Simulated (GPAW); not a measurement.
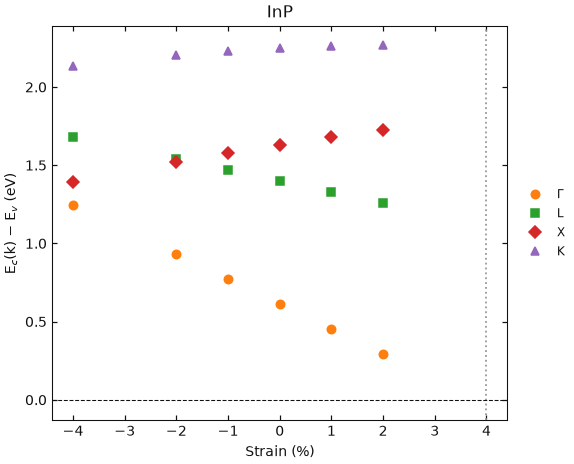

Lowest conduction level at each named k point, counted from the valence-band top at Γ. A negative value at Γ means that the s-like level, then filled, lies under the p-like triplet: the bands are inverted and there is no gap. One run is left out (dotted line).

System: zincblende InP, space group F-43m (No. 216), 2 atoms in the primitive cell; unstrained, cubic a = 5.861 Å. The cell is strained along x, y and z by the value listed. The atoms keep their fractional positions. Computed with GPAW 26.7.0: PBEsol, PAW data sets generated in the run's folder for this functional, no spin polarisation, no spin-orbit coupling, 8×8×8 k mesh, 600 eV cutoff, Fermi-Dirac smearing of 0.05 eV.

| strain | Γ (eV) | L (eV) | X (eV) | K (eV) | gap on the mesh (eV) |
| --- | --- | --- | --- | --- | --- |
| −4 % | 1.25 | 1.68 | 1.39 | 2.13 | 1.25 |
| −2 % | 0.93 | 1.54 | 1.52 | 2.20 | 0.93 |
| −1 % | 0.77 | 1.47 | 1.58 | 2.23 | 0.77 |
| 0 % | 0.61 | 1.40 | 1.63 | 2.25 | 0.61 |
| +1 % | 0.45 | 1.33 | 1.68 | 2.26 | 0.45 |
| +2 % | 0.30 | 1.26 | 1.73 | 2.27 | 0.29 |

Q: Estimate the values at +4 %.

A: Fits through the other points give −0.02 eV at Γ (a straight line), 1.12 eV at L (a straight line), 1.85 eV at X (a straight line) and 2.27 eV at K (a parabola). The run itself gives −0.01, 1.12, 1.81 and 2.27 eV, within 0.04 eV of the estimates.

Q: Which of these conduction levels is lowest, and does that change?

A: The lowest is the one at Γ, over the whole range.

Spin-orbit coupling is left out, which matters for In. LDA, GGA and most meta-GGA functionals understate gaps. Measured InP has a positive gap at its own volume; this functional understates it.

Cost: 7 timed runs behind this (PBEsol band structure; inputs of 2 atoms) needed 39 to 42 s of wall time each (median 41 s), on one thread of Arm Neoverse V2. The hosts were shared with other jobs.
